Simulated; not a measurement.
Geometry relaxation of Ga16O23 (part 3 of 5)

Ga16O23 (defect cell, 39 atoms in the cell); DFT PBEsol, scalar-relativistic, plane waves, PAW, spin-polarised; cutoff 420 eV, 2×2×2 k-mesh, Gaussian smearing of 0.02 eV, collinear spins. The structure derives from a Materials Project entry. It belongs to a series of runs on one base structure; here: V_O, charge +0, atoms relaxed at the host's cell.

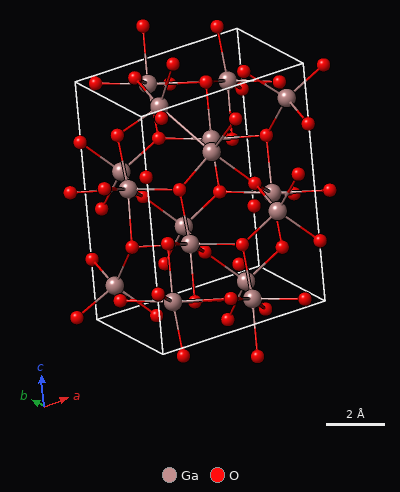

**Figure 1.** The geometry at step 7 of the log (ball-and-stick view of the cell of the calculation, seen slightly off an axis; bonded neighbours outside the cell are drawn too).

### The program's output, continued
```
  k-point 0 ↑: bands = ["-10.9322", "-10.4556", "-10.2295", "-10.1879", "-10.1232", "-10.0296", "-9.9468", "-9.8589", "-9.7601", "-9.7326", "-9.6370", "-9.6049", "-9.5386", "-9.5148", "-9.4568", "-9.4353", "-9.3959", "-9.3725", "-9.3251", "-9.1907", "-9.1757", "-9.0896", "-9.0613", "-5.2925", "-5.2563", "-5.2377", "-5.2168", "-5.1980", "-5.1914", "-5.1783", "-5.1634", "-5.1218", "-5.1081", "-5.0921", "-5.0820", "-5.0700", "-5.0604", "-5.0538", "-5.0453", "-5.0378",
      "-5.0285", "-5.0149", "-5.0067", "-5.0001", "-4.9847", "-4.9754", "-4.9673", "-4.9547", "-4.9486", "-4.9394", "-4.9325", "-4.9227", "-4.9186", "-4.9093", "-4.9052", "-4.8965", "-4.8884", "-4.8744", "-4.8706", "-4.8535", "-4.8495", "-4.8410", "-4.8294", "-4.8152", "-4.8000", "-4.7905", "-4.7835", "-4.7774", "-4.7665", "-4.7495", "-4.7415", "-4.7324", "-4.7241", "-4.7085", "-4.7065", "-4.6983", "-4.6925", "-4.6844", "-4.6758", "-4.6675",
      "-4.6615", "-4.6517", "-4.6484", "-4.6389", "-4.6351", "-4.6298", "-4.6159", "-4.6076", "-4.5907", "-4.5593", "-4.5385", "-4.5246", "-4.4986", "-4.4555", "-4.3465", "-4.2505", "-4.1790", "-4.1185", "-4.0546", "-4.0233", "-3.9844", "-3.9122", "-3.8650", "0.8223", "0.9746", "1.1748", "1.5005", "1.5279", "1.6589", "1.8116", "1.9253", "2.1922", "2.3876", "2.5859", "2.7383", "2.7515", "2.8536", "3.0452", "3.0973", "3.2840",
      "3.5743", "3.6411", "3.8082", "3.8868", "3.9684", "4.0306", "4.1199", "4.2641", "4.3646", "4.4982", "4.5502", "4.6369", "4.7127", "4.7695", "4.8579", "5.0719", "5.1241", "5.2108", "5.2622", "5.3451", "5.4540", "5.5617", "5.6079", "5.6635", "5.7363", "5.8360", "5.8985", "6.0373", "6.1506", "6.2448", "6.3140", "6.3302", "6.4151", "6.5242", "6.5737", "6.6362", "6.6647", "6.7190", "6.7901", "6.8695",
      "6.9166", "6.9347", "6.9897", "7.0909", "7.1234", "7.1618", "7.1950", "7.2315", "7.2860", "7.4933", "7.6875", "7.7132", "8.3368", "11.1211", "12.3053", "12.5414", "13.4136", "13.6105", "13.6962", "13.7549", "13.9246", "14.1078", "14.2017", "14.3468", "14.5698", "14.7946", "14.8478", "15.1014", "15.2215", "15.3962", "15.6635", "15.8757", "15.9595", "16.1539", "16.1902", "16.5185", "16.6970", "16.8414", "17.0740", "17.1806",
      "17.2898", "17.6275", "17.7822", "17.8973", "17.9617", "18.2636", "18.3501", "18.4607", "18.6008", "18.7545", "18.8532", "19.1273", "19.2417", "19.4506"]
  k-point 1 ↑: bands = ["-10.8499", "-10.6110", "-10.2934", "-10.2198", "-10.0782", "-9.9248", "-9.8814", "-9.8487", "-9.8035", "-9.7135", "-9.6360", "-9.5987", "-9.5232", "-9.4954", "-9.4826", "-9.4274", "-9.4151", "-9.3605", "-9.3375", "-9.2147", "-9.1681", "-9.1034", "-9.0662", "-5.2964", "-5.2571", "-5.2383", "-5.2132", "-5.1948", "-5.1923", "-5.1762", "-5.1661", "-5.1246", "-5.1146", "-5.0936", "-5.0892", "-5.0707", "-5.0567", "-5.0486", "-5.0442", "-5.0350",
      "-5.0194", "-5.0097", "-4.9986", "-4.9953", "-4.9899", "-4.9819", "-4.9669", "-4.9618", "-4.9500", "-4.9405", "-4.9361", "-4.9310", "-4.9240", "-4.9170", "-4.9064", "-4.8988", "-4.8871", "-4.8693", "-4.8585", "-4.8526", "-4.8434", "-4.8340", "-4.8282", "-4.8175", "-4.8120", "-4.7954", "-4.7917", "-4.7758", "-4.7580", "-4.7527", "-4.7409", "-4.7335", "-4.7304", "-4.7189", "-4.7039", "-4.6970", "-4.6900", "-4.6815", "-4.6757", "-4.6702",
      "-4.6598", "-4.6540", "-4.6420", "-4.6392", "-4.6237", "-4.6166", "-4.6080", "-4.5986", "-4.5704", "-4.5527", "-4.5312", "-4.5176", "-4.4411", "-4.4026", "-4.3658", "-4.3328", "-4.2845", "-4.1303", "-4.0735", "-4.0174", "-3.9454", "-3.9170", "-3.8656", "1.0329", "1.1465", "1.2534", "1.4563", "1.5141", "1.6029", "1.7574", "1.8701", "1.9639", "2.1050", "2.3183", "2.6711", "2.9117", "2.9594", "3.0636", "3.3771", "3.4872",
      "3.5715", "3.6651", "3.8161", "3.9080", "4.0223", "4.0399", "4.1381", "4.2290", "4.3025", "4.3699", "4.4405", "4.5945", "4.6891", "4.8103", "4.8752", "4.9505", "5.0442", "5.2001", "5.3200", "5.4832", "5.5765", "5.6055", "5.6556", "5.7342", "5.7829", "5.8430", "5.9147", "5.9486", "6.0699", "6.1780", "6.2610", "6.3634", "6.4162", "6.4618", "6.5918", "6.6903", "6.7179", "6.7664", "6.8188", "6.8485",
      "6.8880", "6.9373", "6.9771", "7.0112", "7.0905", "7.1806", "7.2416", "7.2827", "7.3868", "7.4450", "7.4704", "7.7022", "8.4177", "11.4103", "12.1355", "12.5918", "12.9576", "13.4575", "13.5560", "13.7693", "13.9140", "14.0722", "14.1544", "14.3402", "14.7604", "14.8795", "14.9941", "15.2546", "15.2638", "15.4244", "15.5815", "15.8529", "16.2177", "16.2793", "16.4007", "16.4932", "16.7706", "16.8064", "17.0417", "17.2435",
      "17.4269", "17.5963", "17.6976", "17.8098", "17.9577", "18.1620", "18.4565", "18.5262", "18.6327", "18.7363", "18.8413", "18.9147", "19.1362", "19.2766"]
  k-point 2 ↑: bands = ["-10.8266", "-10.5264", "-10.3633", "-10.2702", "-10.1578", "-9.9638", "-9.8608", "-9.8240", "-9.7467", "-9.7187", "-9.6265", "-9.5876", "-9.5569", "-9.4881", "-9.4806", "-9.4358", "-9.3827", "-9.3496", "-9.3343", "-9.2254", "-9.1637", "-9.0998", "-9.0630", "-5.3052", "-5.2584", "-5.2351", "-5.2222", "-5.2104", "-5.1935", "-5.1788", "-5.1603", "-5.1215", "-5.1152", "-5.0952", "-5.0888", "-5.0831", "-5.0577", "-5.0543", "-5.0417", "-5.0262",
      "-5.0190", "-5.0145", "-5.0035", "-4.9966", "-4.9910", "-4.9788", "-4.9757", "-4.9714", "-4.9597", "-4.9491", "-4.9407", "-4.9318", "-4.9187", "-4.9071", "-4.8967", "-4.8933", "-4.8852", "-4.8772", "-4.8624", "-4.8533", "-4.8460", "-4.8340", "-4.8250", "-4.8200", "-4.8098", "-4.7937", "-4.7903", "-4.7712", "-4.7592", "-4.7563", "-4.7484", "-4.7266", "-4.7230", "-4.7124", "-4.7019", "-4.6987", "-4.6886", "-4.6822", "-4.6748", "-4.6675",
      "-4.6614", "-4.6539", "-4.6492", "-4.6408", "-4.6204", "-4.6167", "-4.6073", "-4.5917", "-4.5761", "-4.5529", "-4.5350", "-4.4255", "-4.4093", "-4.3150", "-4.2968", "-4.2852", "-4.2493", "-4.1623", "-4.1227", "-4.0965", "-4.0096", "-3.9849", "-3.8852", "1.0961", "1.1452", "1.2774", "1.3662", "1.5545", "1.6198", "1.7183", "1.8052", "1.9930", "2.1652", "2.3805", "2.5971", "2.8759", "2.9911", "3.0691", "3.1929", "3.2900",
      "3.3901", "3.6395", "3.7570", "3.8397", "3.9744", "4.0791", "4.2408", "4.3477", "4.4254", "4.5009", "4.5737", "4.7170", "4.7955", "4.9164", "4.9989", "5.0587", "5.1176", "5.2263", "5.2911", "5.3259", "5.3579", "5.4308", "5.4992", "5.6308", "5.7667", "5.8835", "6.0013", "6.0152", "6.1908", "6.2697", "6.3728", "6.4350", "6.4676", "6.5138", "6.5699", "6.6142", "6.6572", "6.7599", "6.7943", "6.8280",
      "6.8929", "6.9381", "6.9704", "7.0328", "7.0473", "7.1286", "7.1992", "7.2330", "7.2991", "7.4352", "7.5677", "7.7272", "8.4234", "11.6879", "12.1451", "12.3430", "13.0468", "13.2224", "13.6538", "13.8065", "14.0440", "14.1640", "14.3714", "14.5360", "14.5552", "14.7169", "14.9456", "15.0932", "15.2972", "15.4505", "15.6318", "15.7446", "15.9606", "16.0881", "16.3222", "16.4457", "16.6530", "16.7387", "16.9402", "17.2197",
      "17.3888", "17.5003", "17.5891", "17.7523", "17.8609", "18.1115", "18.2164", "18.3441", "18.4640", "18.6548", "18.7638", "18.8993", "19.2043", "19.3419"]
  k-point 3 ↓: bands = ["-10.7875", "-10.6288", "-10.3487", "-10.2868", "-9.9711", "-9.9323", "-9.9143", "-9.8894", "-9.7743", "-9.7260", "-9.6218", "-9.5831", "-9.5559", "-9.5169", "-9.4614", "-9.4479", "-9.3875", "-9.3601", "-9.3273", "-9.2273", "-9.1570", "-9.0914", "-9.0557", "-5.3007", "-5.2583", "-5.2383", "-5.2174", "-5.2099", "-5.1926", "-5.1773", "-5.1648", "-5.1248", "-5.1200", "-5.0970", "-5.0896", "-5.0803", "-5.0580", "-5.0484", "-5.0430", "-5.0392",
      "-5.0171", "-5.0123", "-5.0066", "-4.9988", "-4.9838", "-4.9815", "-4.9741", "-4.9582", "-4.9532", "-4.9468", "-4.9404", "-4.9365", "-4.9285", "-4.9189", "-4.9044", "-4.8972", "-4.8847", "-4.8740", "-4.8649", "-4.8586", "-4.8408", "-4.8375", "-4.8256", "-4.8200", "-4.8095", "-4.7995", "-4.7743", "-4.7669", "-4.7607", "-4.7501", "-4.7424", "-4.7306", "-4.7281", "-4.7118", "-4.7040", "-4.6880", "-4.6857", "-4.6817", "-4.6760", "-4.6731",
      "-4.6599", "-4.6548", "-4.6462", "-4.6390", "-4.6219", "-4.6093", "-4.6004", "-4.5839", "-4.5747", "-4.5611", "-4.4812", "-4.4435", "-4.4020", "-4.3837", "-4.3572", "-4.2747", "-4.2287", "-4.1824", "-4.1179", "-4.0517", "-4.0343", "-3.9488", "-3.8847", "0.9838", "1.1443", "1.2835", "1.4237", "1.5357", "1.7602", "1.8074", "1.9043", "1.9672", "2.2217", "2.3088", "2.4396", "2.7630", "2.9879", "3.0283", "3.0874", "3.2195",
      "3.3512", "3.5811", "3.8771", "3.9902", "4.0907", "4.1733", "4.2936", "4.3782", "4.4041", "4.4619", "4.5725", "4.6448", "4.7196", "4.8328", "4.9213", "4.9963", "5.1532", "5.2031", "5.3203", "5.4536", "5.5382", "5.5699", "5.6437", "5.6975", "5.7469", "5.8204", "5.8825", "5.9146", "6.0347", "6.2156", "6.2505", "6.3634", "6.4541", "6.5251", "6.6091", "6.6660", "6.6801", "6.7406", "6.8118", "6.8279",
      "6.8991", "6.9482", "7.0125", "7.0894", "7.1014", "7.1350", "7.1887", "7.2038", "7.2998", "7.3733", "7.6808", "7.7118", "8.4058", "11.5440", "12.0919", "12.8016", "12.9020", "13.3080", "13.4941", "13.6645", "14.0613", "14.1959", "14.2863", "14.3451", "14.6838", "14.8259", "14.9202", "15.1305", "15.2210", "15.4317", "15.5027", "15.8382", "16.0409", "16.1787", "16.3821", "16.4823", "16.7281", "16.8612", "16.9631", "17.1644",
      "17.2390", "17.3873", "17.5103", "17.6168", "17.9074", "18.0919", "18.2722", "18.3842", "18.5488", "18.7082", "18.8665", "19.0591", "19.1984", "19.3122"]
--- Relaxed structure (7 steps of the walk, 6 accepted, 0 SCFs on fresh bases) ---
  F+E_penalty+E_count = -72805.03548511 eV   max|allowed force component| = 1.615e-2 eV/Å
  atoms:
    - { symbol: Ga, position: [0.6644237520159602, 0.6809078476691223, 0.6559743926532874] }
    - { symbol: Ga, position: [0.898040881448068, 0.4147951183527595, 0.41585378005499807] }
    - { symbol: Ga, position: [0.1510611940049697, 0.16713628499325123, 0.16256996119547185] }
    - { symbol: Ga, position: [0.4011810321580049, 0.9126580954551142, 0.9138162739774146] }
    - { symbol: Ga, position: [0.5967646653716312, 0.08172522964516288, 0.08770441723359315] }
    - { symbol: Ga, position: [0.8519522930322502, 0.8353956328730179, 0.838116357468625] }
    - { symbol: Ga, position: [0.10088528596784468, 0.5824846816898435, 0.5869909185861937] }
    - { symbol: Ga, position: [0.34782367389052704, 0.33348249637515054, 0.33729007359556185] }
    - { symbol: Ga, position: [0.46419921214178866, 0.7139322178061551, 0.33043694572317633] }
    - { symbol: Ga, position: [0.7128016103735305, 0.4648430015604343, 0.07901417412449513] }
    - { symbol: Ga, position: [0.9638707193436662, 0.2170098545694894, 0.8300519444759275] }
    - { symbol: Ga, position: [0.2141591371235988, 0.9647708628862152, 0.5794940629545458] }
    - { symbol: Ga, position: [0.7838658381337182, 0.04779750084458806, 0.41988244361530025] }
    - { symbol: Ga, position: [0.04269429590261281, 0.7804457931721451, 0.16532677269409624] }
    - { symbol: Ga, position: [0.311143533670793, 0.5198576533520278, 0.8972079498159297] }
    - { symbol: Ga, position: [0.5191537918280729, 0.3091934141587504, 0.6894257928488029] }
    - { symbol: O, position: [0.7384334138301332, 0.2512349166539401, 0.517045403089689] }
    - { symbol: O, position: [0.0007232387344053848, 0.9916878006306544, 0.25453972050795576] }
    - { symbol: O, position: [0.25821217507551664, 0.7306366987365861, -0.0014518090612491152] }
    - { symbol: O, position: [0.7393669007400396, 0.2652779561248464, 0.9853739086501888] }
    - { symbol: O, position: [1.0005005057107321, 0.010080199997258954, 0.7438268238578759] }
    - { symbol: O, position: [0.2522057872739434, 0.7544743035785433, 0.4967702768239788] }
    - { symbol: O, position: [0.49877662666879313, 0.5079238224088402, 0.24402133921779318] }
    - { symbol: O, position: [0.41132877920203637, 0.9317234065983075, 0.1524274321558264] }
    - { symbol: O, position: [0.6638739270869349, 0.6818920332064502, 0.8971699707512837] }
    - { symbol: O, position: [0.9053534312842049, 0.43994730498912116, 0.6538431267804754] }
    - { symbol: O, position: [0.1587076645856714, 0.18478022599611266, 0.40319105260900157] }
    - { symbol: O, position: [0.8429848939235876, 0.822885490481687, 0.5948762419260115] }
    - { symbol: O, position: [0.08597598157454317, 0.5644059539758196, 0.34904623205104657] }
    - { symbol: O, position: [0.3375546899170804, 0.3129329585902577, 0.09977526804098172] }
    - { symbol: O, position: [0.5881585204301394, 0.06110449750945435, 0.8497663066407378] }
    - { symbol: O, position: [0.07302310329171191, 0.6004080137682815, 0.817487263208899] }
    - { symbol: O, position: [0.32097587504825137, 0.347975749142404, 0.5697715468490755] }
    - { symbol: O, position: [0.57326463938001, 0.09976283187503748, 0.3190304878993979] }
    - { symbol: O, position: [0.8234893128787322, 0.8479721131036899, 0.06997412237407852] }
    - { symbol: O, position: [0.1768884139264863, 0.1477943768695183, 0.9319738618480545] }
    - { symbol: O, position: [0.4283510874975953, 0.8912134916173242, 0.6823194616805706] }
    - { symbol: O, position: [0.6731560415383822, 0.6495825640797004, 0.4374713758208112] }
    - { symbol: O, position: [0.9224473042940272, 0.3969536173629366, 0.185140185260096] }
--- Löwdin populations: 39 sites ---
  site symbol       q [e]    m [muB]
     0     Ga     12.0447    -0.0000
     1     Ga     12.0100    -0.0000
     2     Ga     12.0123    -0.0000
     3     Ga     12.0112    -0.0000
     4     Ga     12.0135    -0.0000
     5     Ga     12.0155     0.0000
     6     Ga     12.0157    -0.0000
     7     Ga     12.0173    -0.0000
     8     Ga     11.9794    -0.0000
     9     Ga     11.9848    -0.0000
    10     Ga     11.9814    -0.0000
    11     Ga     11.9768     0.0000
    12     Ga     11.9837     0.0000
    13     Ga     11.9838    -0.0000
    14     Ga     12.2986    -0.0000
    15     Ga     12.2966     0.0000
    16      O      6.6191    -0.0000
    17      O      6.6301    -0.0000
    18      O      6.6189     0.0000
    19      O      6.6339    -0.0000
    20      O      6.6276    -0.0000
    21      O      6.6329    -0.0000
    22      O      6.6270    -0.0000
    23      O      6.6112    -0.0000
    24      O      6.6056     0.0000
    25      O      6.6049     0.0000
    26      O      6.6099     0.0000
    27      O      6.6129    -0.0000
    28      O      6.6088     0.0000
    29      O      6.6060     0.0000
    30      O      6.6061    -0.0000
    31      O      6.6322     0.0000
    32      O      6.6324     0.0000
    33      O      6.6353     0.0000
    34      O      6.6350     0.0000
    35      O      6.6315     0.0000
    36      O      6.6239    -0.0000
    37      O      6.6256     0.0000
    38      O      6.6329    -0.0000
  spilling = 0.003095 (of n_electrons = 346.000000)
```

### File populations.tsv
```
# site	symbol	l	j	q_up	q_dn
# orbitals = lowdin
# n_electrons = 346.000000
# spilling = 0.003095
0	Ga	0_4S	-	0.377139	0.377139
0	Ga	1_4P	-	0.651210	0.651210
0	Ga	2_3D	-	4.993997	4.993997
1	Ga	0_4S	-	0.368135	0.368135
1	Ga	1_4P	-	0.641197	0.641197
1	Ga	2_3D	-	4.995683	4.995683
2	Ga	0_4S	-	0.368649	0.368649
2	Ga	1_4P	-	0.641850	0.641850
2	Ga	2_3D	-	4.995627	4.995627
3	Ga	0_4S	-	0.369395	0.369395
3	Ga	1_4P	-	0.640474	0.640474
3	Ga	2_3D	-	4.995712	4.995712
4	Ga	0_4S	-	0.368434	0.368434
4	Ga	1_4P	-	0.642452	0.642452
4	Ga	2_3D	-	4.995868	4.995868
5	Ga	0_4S	-	0.370334	0.370334
5	Ga	1_4P	-	0.641941	0.641941
5	Ga	2_3D	-	4.995498	4.995498
6	Ga	0_4S	-	0.367591	0.367591
6	Ga	1_4P	-	0.644714	0.644714
6	Ga	2_3D	-	4.995565	4.995565
7	Ga	0_4S	-	0.370270	0.370270
7	Ga	1_4P	-	0.642693	0.642693
7	Ga	2_3D	-	4.995680	4.995680
8	Ga	0_4S	-	0.372504	0.372504
8	Ga	1_4P	-	0.627004	0.627004
8	Ga	2_3D	-	4.990180	4.990180
9	Ga	0_4S	-	0.374374	0.374374
9	Ga	1_4P	-	0.627653	0.627653
9	Ga	2_3D	-	4.990380	4.990380
10	Ga	0_4S	-	0.373940	0.373940
10	Ga	1_4P	-	0.626389	0.626389
10	Ga	2_3D	-	4.990367	4.990367
11	Ga	0_4S	-	0.372611	0.372611
11	Ga	1_4P	-	0.625530	0.625530
11	Ga	2_3D	-	4.990249	4.990249
12	Ga	0_4S	-	0.379591	0.379591
12	Ga	1_4P	-	0.621491	0.621491
12	Ga	2_3D	-	4.990779	4.990779
13	Ga	0_4S	-	0.380446	0.380446
```

Timing: the PBEsol relaxation behind this (39 atoms in its input) took 2.4 min of wall time on 8 threads of Arm Neoverse V2, with a peak memory of 3.4 GiB. Launch command: `dft run input.yaml --threads 8 --pin off --max-ram 16384MiB --backend cpu --events-out ev --progress --plain --runs-dir out`. The machine was shared, and the program was a development build.
